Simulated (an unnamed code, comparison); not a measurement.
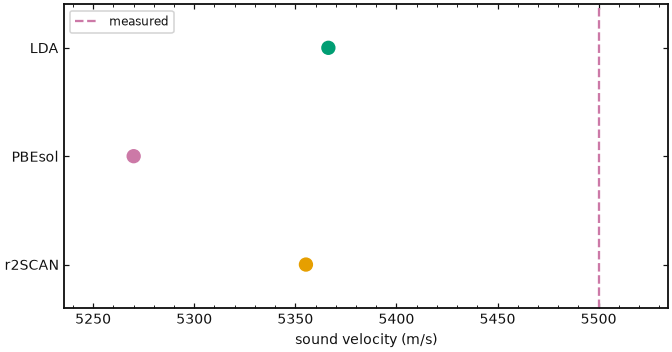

Method: density functional and related methods for the ideal system with static nuclei, beside a published experiment (unnamed code).

Structure:
```
CELL_PARAMETERS angstrom
0.00000 2.74365 2.74365
2.74365 0.00000 2.74365
2.74365 2.74365 0.00000
ATOMIC_POSITIONS crystal
Y 0.50000 0.50000 0.50000
S 0.00000 0.00000 0.00000
```

**Figure.** Longitudinal sound velocity along [111] by several levels of theory beside the measured value for YS (rocksalt), space group Fm-3m (No. 225).

The measurement: inelastic neutron scattering; quoted from earlier experiment.

Settings: LDA: 420 eV, k mesh 14×14×14, own relaxed cell; PBEsol: 420 eV, k mesh 14×14×14, own relaxed cell; r2SCAN: 500 eV, k mesh 14×14×14, own relaxed cell.

Where a cell is printed it is the start; the values come from the cell relaxed at the level named.

The measured value is 5500 m/s. About equally near: LDA; r2SCAN. From nearest to farthest: LDA 5366 (−2.4 %); r2SCAN 5355 (−2.6 %); PBEsol 5270 (−4.2 %) (values in m/s). All levels lie below the measurement.

Note: measured value quoted from an earlier experiment; about the measurement: literature neutron value, listed in the metallic-phase column; about the measurement and the calculation: same mode and direction; measured from the neutron acoustic-branch slope, computed from static elastic constants.

Notes kept with the whole set of runs made for this paper; some concern runs or levels that aren't shown here:
- No plain PBE (with or without D3, U or spin-orbit coupling) level is shown for this crystal: those runs are withheld from this collection, and values built on them are left out with them.

Wall-clock times with 2 atoms in the input, where recorded: LDA cell relaxation, 11 s; PBEsol cell relaxation, 11 s; r2SCAN cell relaxation, 19 s; LDA elastic-constant run, 55 s; PBEsol elastic-constant run, 68 s; r2SCAN elastic-constant run, 2 min. They ran on one thread of Intel Xeon Platinum 8488C (Sapphire Rapids), where recorded. Each time covers all that its run computed. Some hosts were shared with other jobs. The unnamed code was a development build.
